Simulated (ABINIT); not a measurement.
## Run report: Ir, positron calculation (part 2 of 2)

The same run, continued: Ir (P6₃/mmc, 2 atoms in the cell); Kohn-Sham DFT of a periodic cell, PBEsol, JTH PAW PBE v2.0, no spin polarisation (ABINIT 10.8.3); cutoff 489.81 eV, 8×8×4 k-mesh, methfessel-paxton of 0.1 eV. The structure derives from a Materials Project entry.

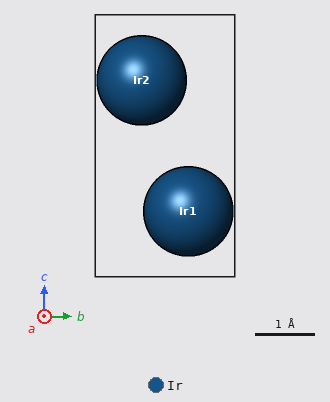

**Figure 1.** The structure as given in the input (spheres-only view of the cell of the calculation, along the a axis; atoms are numbered from 1 in the order of the input). An atom can appear more than once, as a periodic image.

### Output, continued
```
--- !EnergyTerms
iteration_state     : {dtset: 1, }
comment             : Components of total free energy in Hartree
kinetic             :  1.92002365429955E+01
hartree             :  1.69665386264032E+01
xc                  : -7.18176051263460E+00
Ewald energy        : -1.40609788522199E+02
psp_core            :  1.06547792247943E+01
local_psp           : -6.78994066749302E+01
PAW spherical_terms :  1.46407712202702E+01
internal            : -1.54228630095300E+02
'-kT*entropy'       : -2.46962710290511E-04
total_energy        : -1.54228877058010E+02
total_energy_eV     : -4.19678154390944E+03
...

--- !EnergyTermsDC
iteration_state     : {dtset: 1, }
comment             : '"Double-counting" decomposition of free energy'
band_energy         : -8.65142679789696E+00
Ewald energy        : -1.40609788522199E+02
psp_core            :  1.06547792247943E+01
xc_dc               : -1.53359564603494E+01
PAW spherical_terms : -2.86236828051860E-01
internal            : -1.54228629383702E+02
'-kT*entropy'       : -2.46962710290511E-04
total_energy_dc     : -1.54228876346413E+02
total_energy_dc_eV  : -4.19678152454588E+03
...

--- !EnergyTermsWithPAWCore
iteration_state     : {dtset: 1, }
comment             : 'Components of total free energy, including PAW core contributions'
Total energy        : -3.56458480155076E+04
Total energy DC     : -3.56458480147960E+04
Total energy (eV)   : -9.69972938415513E+05
Total energy DC (eV): -9.69972938396150E+05
...

 Cartesian components of stress tensor (hartree/bohr^3)
  sigma(1 1)=  3.38807571E-04  sigma(3 2)=  0.00000000E+00
  sigma(2 2)=  3.38807569E-04  sigma(3 1)=  0.00000000E+00
  sigma(3 3)=  5.11778482E-04  sigma(2 1)=  0.00000000E+00

-Cartesian components of stress tensor (GPa)         [Pressure= -1.1664E+01 GPa]
- sigma(1 1)=  9.96806288E+00  sigma(3 2)=  0.00000000E+00
- sigma(2 2)=  9.96806282E+00  sigma(3 1)=  0.00000000E+00
- sigma(3 3)=  1.50570428E+01  sigma(2 1)=  0.00000000E+00

================================================================================
== DATASET  2 ==================================================================

--- !DatasetInfo
iteration_state: {dtset: 2, }
dimensions: {natom: 2, nkpt: 1, mband: 1, nsppol: 1, nspinor: 1, nspden: 1, mpw: 351, }
cutoff_energies: {ecut:  18.0, pawecutdg:  36.0, }
electrons: {nelect:   1.00000000E+00, charge:   0.00000000E+00, occopt:   2.00000000E+00, tsmear:   1.00000000E-02, }
meta: {optdriver: 0, ionmov: 0, optcell: 0, iscf: 17, paral_kgb: 0, }
...

 mkfilename : getden/=0, take file _DEN from output of DATASET   1.

 Real(R)+Recip(G) space primitive vectors, cartesian coordinates (Bohr,Bohr^-1):
 R(1)=  5.1993507  0.0000000  0.0000000  G(1)=  0.1923317  0.1110428  0.0000000
 R(2)= -2.5996753  4.5027698  0.0000000  G(2)=  0.0000000  0.2220855  0.0000000
 R(3)=  0.0000000  0.0000000  8.4325060  G(3)=  0.0000000  0.0000000  0.1185887
 Unit cell volume ucvol=  1.9741744E+02 bohr^3
 Angles (23,13,12)=  9.00000000E+01  9.00000000E+01  1.20000000E+02 degrees

 Coarse grid specifications (used for wave-functions):

 getcut: wavevector=  0.0000  0.0000  0.0000  ngfft=  20  20  36
         ecut(hartree)=     18.000   => boxcut(ratio)=   2.01409

 Fine grid specifications (used for densities):

 getcut: wavevector=  0.0000  0.0000  0.0000  ngfft=  30  30  48
         ecut(hartree)=     36.000   => boxcut(ratio)=   2.10750

--- Pseudopotential description ------------------------------------------------
- pspini: atom type   1  psp file is ./Ir.GGA_PBE-JTH.xml
 Pseudopotential format is: paw10
 basis_size (lnmax)=  6 (lmn_size= 18), orbitals=   0   0   1   1   2   2
 Spheres core radius: rc_sph= 2.51065676
 Shapefunction is SIN type: shapef(r)=[sin(pi*r/rshp)/(pi*r/rshp)]**2
 Radius for shape functions =  2.20407242
 Compensation charge density is not taken into account in XC energy/potential

--------------------------------------------------------------------------------

================================================================================

--- !BeginCycle
iteration_state: {dtset: 2, }
solver: {iscf: 17, nstep: 80, nline: 10, wfoptalg: 10, }
tolerances: {toldfe: 1.00E-07, }
...

     iter   Etot(hartree)      deltaE(h)  residm     nres2
 ETOT  1  -154.54317134254    -1.545E+02 4.300E+00 1.103E+00
 ETOT  2  -154.56951771209    -2.635E-02 6.313E-01 2.323E-01
 ETOT  3  -154.59405107859    -2.453E-02 9.318E-02 9.648E-02
 ETOT  4  -154.60119215294    -7.141E-03 1.927E-02 3.555E-03
 ETOT  5  -154.60264084591    -1.449E-03 3.382E-03 2.522E-04
 ETOT  6  -154.60290086841    -2.600E-04 5.151E-04 4.101E-05
 ETOT  7  -154.60293765232    -3.678E-05 7.247E-05 7.459E-06
 ETOT  8  -154.60294293653    -5.284E-06 1.264E-05 6.881E-07
 ETOT  9  -154.60294379042    -8.539E-07 1.215E-06 6.382E-08
 ETOT 10  -154.60294383238    -4.196E-08 2.401E-10 5.182E-09
 ETOT 11  -154.60294385004    -1.765E-08 9.023E-12 6.316E-10

 At SCF step   11, etot is converged :
  for the second time, diff in etot=  1.765E-08 < toldfe=  1.000E-07

--- !ResultsGS
iteration_state: {dtset: 2, }
comment   : Summary of ground state results
lattice_vectors:
- [  5.1993507,   0.0000000,   0.0000000, ]
- [ -2.5996753,   4.5027698,   0.0000000, ]
- [  0.0000000,   0.0000000,   8.4325060, ]
lattice_lengths: [   5.19935,    5.19935,    8.43251, ]
lattice_angles: [ 90.000,  90.000, 120.000, ] # degrees, (23, 13, 12)
lattice_volume:   1.9741744E+02
convergence: {deltae: -1.765E-08, res2:  6.316E-10, residm:  9.023E-12, diffor:  0.000E+00, }
etotal    :  -1.54602944E+02
entropy   :   0.00000000E+00
fermie    :  -3.74128539E-01
cartesian_stress_tensor: null
pressure_GPa: null
xred      :
- [  3.3333E-01,   6.6667E-01,   2.5000E-01, Ir]
- [  6.6667E-01,   3.3333E-01,   7.5000E-01, Ir]
cartesian_forces: null
force_length_stats: {min: null, max: null, mean: null, }
...

 Integrated electronic density in atomic spheres:
 ------------------------------------------------
 Atom  Sphere_radius  Integrated_density
    1        2.51066          0.21453183
    2        2.51066          0.21453183

--------------------------------------------------------------------------------
 Results for electron-positron annihilation:

2 computations of positron lifetime have been performed (with different enhancement factors).

########## Lifetime computation 1

 # Zero-positron density limit of Arponen and Pajanne provided by Boronski & Nieminen
   + GGA corrections
   Ref.: Boronski and R.M. Nieminen, Phys. Rev. B 34, 3820 (1986)
         B. Barbiellini, M.J. Puska, T. Torsti and R.M.Nieminen, Phys. Rev. B 51, 7341 (1995)
 # Enhancement factor of Boronski & Nieminen
   Ref.: Boronski and R.M. Nieminen, Phys. Rev. B 34, 3820 (1986)

 Positron lifetime                         (ps)   =  1.03054354E+02
 Positron lifetime with IPM for core elec. (ps)   =  1.05133756E+02
 Annihilation rate                         (ns-1) =  9.70361716E+00
 Annihilation rate with IPM for core elec. (ns-1) =  9.51169288E+00

 Annihilation rate core/valence decomposition:
   Core    contribution to ann.rate          (ns-1) =  5.72142536E-01
   Valence contribution to ann.rate          (ns-1) =  9.13147462E+00
   Core    contribution to ann.rate with IPM (ns-1) =  3.51974330E-01
   Valence contribution to ann.rate with IPM (ns-1) =  9.15971855E+00

 Annihilation rate PAW decomposition:
   Plane-wave contribution to ann.rate          (ns-1) =  9.54570818E+00
   Plane-wave valence contribution to ann.rate  (ns-1) =  9.28373881E+00
   On-site core contribution to ann.rate        (ns-1) =  3.10173169E-01
   On-site valence contribution to ann.rate     (ns-1) = -1.52264190E-01
   Plane-wave contribution to ann.rate with IPM (ns-1) =  9.42725598E+00
   Plane-wave core contrb. to ann.rate with IPM (ns-1) =  1.08234717E-01

########## Lifetime computation 2

 # Zero-positron density limit of Arponen and Pajanne provided by Boronski & Nieminen
   + GGA corrections
   Ref.: Boronski and R.M. Nieminen, Phys. Rev. B 34, 3820 (1986)
         B. Barbiellini, M.J. Puska, T. Torsti and R.M.Nieminen, Phys. Rev. B 51, 7341 (1995)
 # Enhancement factor of Boronski & Nieminen IN THE RPA LIMIT
   Ref.: Boronski and R.M. Nieminen, Phys. Rev. B 34, 3820 (1986)

 Positron lifetime                         (ps)   =  9.71765962E+01
 Positron lifetime with IPM for core elec. (ps)   =  9.90272076E+01
 Annihilation rate                         (ns-1) =  1.02905436E+01
 Annihilation rate with IPM for core elec. (ns-1) =  1.00982349E+01

 Annihilation rate core/valence decomposition:
   Core    contribution to ann.rate          (ns-1) =  5.74454950E-01
   Valence contribution to ann.rate          (ns-1) =  9.71608865E+00
   Core    contribution to ann.rate with IPM (ns-1) =  3.51974330E-01
   Valence contribution to ann.rate with IPM (ns-1) =  9.74626053E+00

 Annihilation rate PAW decomposition:
   Plane-wave contribution to ann.rate          (ns-1) =  1.01558759E+01
   Plane-wave valence contribution to ann.rate  (ns-1) =  9.88981576E+00
   On-site core contribution to ann.rate        (ns-1) =  3.08394849E-01
   On-site valence contribution to ann.rate     (ns-1) = -1.73727117E-01
   Plane-wave contribution to ann.rate with IPM (ns-1) =  1.00373165E+01
   Plane-wave core contrb. to ann.rate with IPM (ns-1) =  1.08234717E-01

      (*) IPM=Independent particle Model

================================================================================

 ----iterations are completed or convergence reached----

 Mean square residual over all n,k,spin=   90.228E-13; max=  90.228E-13
 reduced coordinates (array xred) for    2 atoms
       0.333333333333      0.666666666667      0.250000000000
       0.666666666667      0.333333333333      0.750000000000
 rms dE/dt=  0.0000E+00; max dE/dt=  0.0000E+00; dE/dt below (all hartree)
    1       0.000000000000      0.000000000000      0.000000000000
    2       0.000000000000      0.000000000000      0.000000000000

 cartesian coordinates (angstrom) at end:
    1      0.00000000000000     1.58850876811824     1.11557250000000
    2      1.37568894730000     0.79425438405912     3.34671750000000
 length scales=  5.199350689671  5.199350689671  8.432505994377 bohr
              =  2.751377894600  2.751377894600  4.462290000000 angstroms
 Fermi (or HOMO) energy (hartree) =  -0.37413   Average Vxc (hartree)=  -0.35930
 Eigenvalues (hartree) for nkpt=   1  k points:
 kpt#   1, nband=  1, wtk=  1.00000, kpt=  0.0000  0.0000  0.0000 (reduced coord)
  -0.37413

--- !EnergyTerms
iteration_state     : {dtset: 2, }
comment             : Components of total free energy in Hartree
kinetic             :  3.69159527056431E-01
local_psp           : -9.66064398654885E-01
PAW spherical_terms :  4.18643118563686E-02
positronic          : -5.55040559742092E-01
electronic          : -1.54228876346413E+02
electron_positron_interaction:  1.80983382000543E-01
total_energy        : -1.54602933524154E+02
total_energy_eV     : -4.20696013888749E+03
...

--- !EnergyTermsDC
iteration_state     : {dtset: 2, }
comment             : '"Double-counting" decomposition of free energy'
band_energy         : -3.74128538893914E-01
PAW spherical_terms :  0.00000000000000E+00
electron_positron_dc: -1.80922346729599E-01
positronic          : -5.55050885623511E-01
electronic          : -1.54228876346413E+02
electron_positron_interaction:  1.80983382000543E-01
total_energy_dc     : -1.54602943850036E+02
total_energy_dc_eV  : -4.20696041986904E+03
...

== END DATASET(S) ==============================================================
================================================================================

 -outvars: echo values of variables after computation  --------
            acell      5.1993506897E+00  5.1993506897E+00  8.4325059944E+00 Bohr
           etotal1    -1.5422887635E+02
           etotal2    -1.5460294385E+02
            fcart1    -4.6609294996E-28 -2.6909889012E-28 -0.0000000000E+00
                       4.6609294996E-28  2.6909889012E-28 -0.0000000000E+00
            fcart2     9.9999999999E+99  9.9999999999E+99  9.9999999999E+99
                       9.9999999999E+99  9.9999999999E+99  9.9999999999E+99
            rprim      1.0000000000E+00  0.0000000000E+00  0.0000000000E+00
                      -5.0000000000E-01  8.6602540380E-01  0.0000000000E+00
                       0.0000000000E+00  0.0000000000E+00  1.0000000000E+00
           strten1     3.3880757074E-04  3.3880756879E-04  5.1177848223E-04
                       0.0000000000E+00  0.0000000000E+00  0.0000000000E+00
           strten2     9.9999999999E+99  9.9999999999E+99  9.9999999999E+99
                       9.9999999999E+99  9.9999999999E+99  9.9999999999E+99
           xangst      3.1359016766E-17  1.5885087681E+00  1.1155725000E+00
                       1.3756889473E+00  7.9425438406E-01  3.3467175000E+00
             xred      3.3333333333E-01  6.6666666667E-01  2.5000000000E-01
                       6.6666666667E-01  3.3333333333E-01  7.5000000000E-01
 Calculation completed.
```

The run was set up as follows.

### The input
```
# Datasets
ndtset 2

# Pseudopotentials
pp_dirpath "./"
pseudos "Ir.GGA_PBE-JTH.xml"

# Structure
acell 2.7513778946 2.7513778946 4.46229 Angstrom
rprim
     1.0000000000     0.0000000000     0.0000000000
    -0.5000000000     0.8660254038     0.0000000000
     0.0000000000     0.0000000000     1.0000000000
ntypat 1
znucl 77
natom 2
typat 1 1
xred
            1/3            2/3            1/4
            2/3            1/3            3/4

# Plane-wave basis
ecut 18.0
pawecutdg 36.0

# Exchange and correlation
ixc -116133

# SCF cycle
nstep 80

# Output
iomode 3
prteig 0
prtebands 0
prtwf 0

# Dataset 1: electrons
kptopt1 1
ngkpt1 8 8 4
nshiftk1 1
shiftk1 0.0 0.0 0.0
nband1 19
occopt1 6
tsmear1 0.1 eV
tolvrs1 1.0e-10
prtden1 1

# Dataset 2: positron in the electrons' density
positron2 1
ixcpositron2 3
getden2 1
kptopt2 0
nkpt2 1
kpt2 0.0 0.0 0.0
nband2 1
occopt2 2
occ2 1.0
posocc2 1.0
toldfe2 1.0e-7
nline2 10
nnsclo2 2
optforces2 0
optstress2 0
prtden2 0
```

Run as:
```bash
abinit run.abi > log 2>&1
```

### Summary

- outcome: converged
- space group (tolerance 0.01 Å): P6₃/mmc (194)
- electrons treated: 30
- free energy: −4196.7815 eV
- positron lifetime (one of the program's estimates): 97.2 ps
- Fermi energy: 14.505 eV
- gap on the k-point mesh: none (metallic)
- pressure: −11.66 GPa
- largest force (length of the vector): under 0.001 eV/Å
- hardware: 1 thread of Arm Neoverse V1, 112 GiB of memory available, shared host

### Remarks

Settings noted for this run: ecut_ha set to 18.0 (from 12). Points of doubt noted for this run: PAW basis incomplete for positron. Spin–orbit coupling is left out, which matters for Ir. The cell is under a tension of 11.7 GPa at this level, so it is not at its volume of zero pressure.
